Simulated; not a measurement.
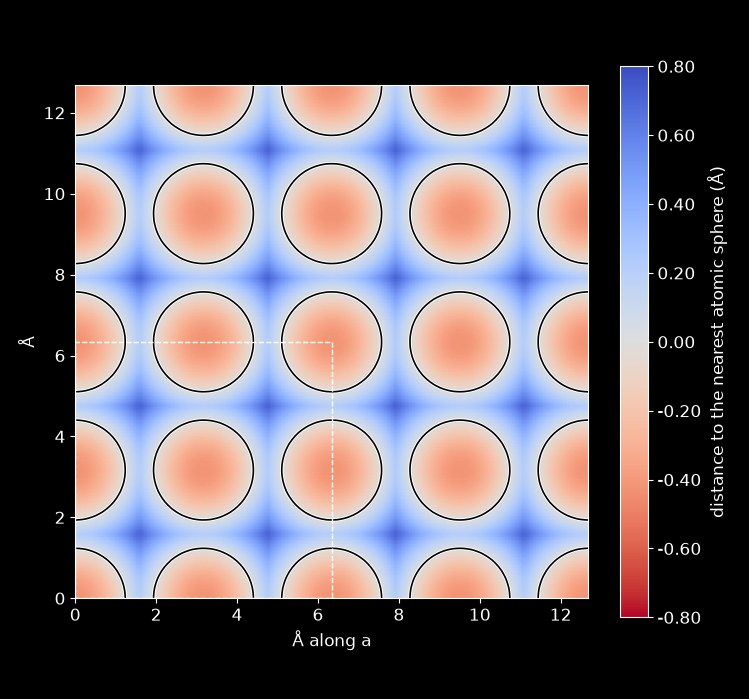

Map of the distance to the nearest atomic sphere in NdSb (Fm-3m), computed on the section y = 0.250 (parallel to a and c; the dashed line is one cell). The black line marks the spheres' surfaces; positive values are empty space; unlabelled circles belong to atoms above or below the section.

Atoms are hard spheres with covalent radii (Cordero): Sb 1.39 Å, Nd 2.01 Å.

The cell is taken from the input geometry of an electronic-structure calculation (not necessarily at equilibrium).

```yaml
crystal:
  lattice:
    - [6.33800, 0.00000, 0.00000]
    - [0.00000, 6.33800, 0.00000]
    - [0.00000, 0.00000, 6.33800]
  atoms:
    - { symbol: Sb, position: [0.50000, 0.00000, 0.00000] }
    - { symbol: Nd, position: [0.00000, 0.00000, 0.00000] }
    - { symbol: Sb, position: [0.50000, 0.50000, 0.50000] }
    - { symbol: Nd, position: [0.00000, 0.50000, 0.50000] }
    - { symbol: Sb, position: [0.00000, 0.00000, 0.50000] }
    - { symbol: Nd, position: [0.50000, 0.00000, 0.50000] }
    - { symbol: Sb, position: [0.00000, 0.50000, 0.00000] }
    - { symbol: Nd, position: [0.50000, 0.50000, 0.00000] }
```

Where is the largest hole in this section, and how large is it?

Answer. At 0.250, 0.250, 0.250 (fractional), where the distance reaches 0.73 Å; it is enclosed by 4 Nd in a tetrahedral arrangement. It is the largest hole of the crystal.

How much of the crystal lies outside the spheres?

Answer. About 30 % of the cell's volume, and 52 % of this section's area.

What can pass through?

Answer. The largest sphere that fits anywhere has a diameter of 1.47 Å; the largest that can travel through the crystal, about 0.6 Å.

Cost: the calculation behind this (2 atoms in its input) took 9.4 s of wall time on 2 threads (processor not recorded). The program was a development build.
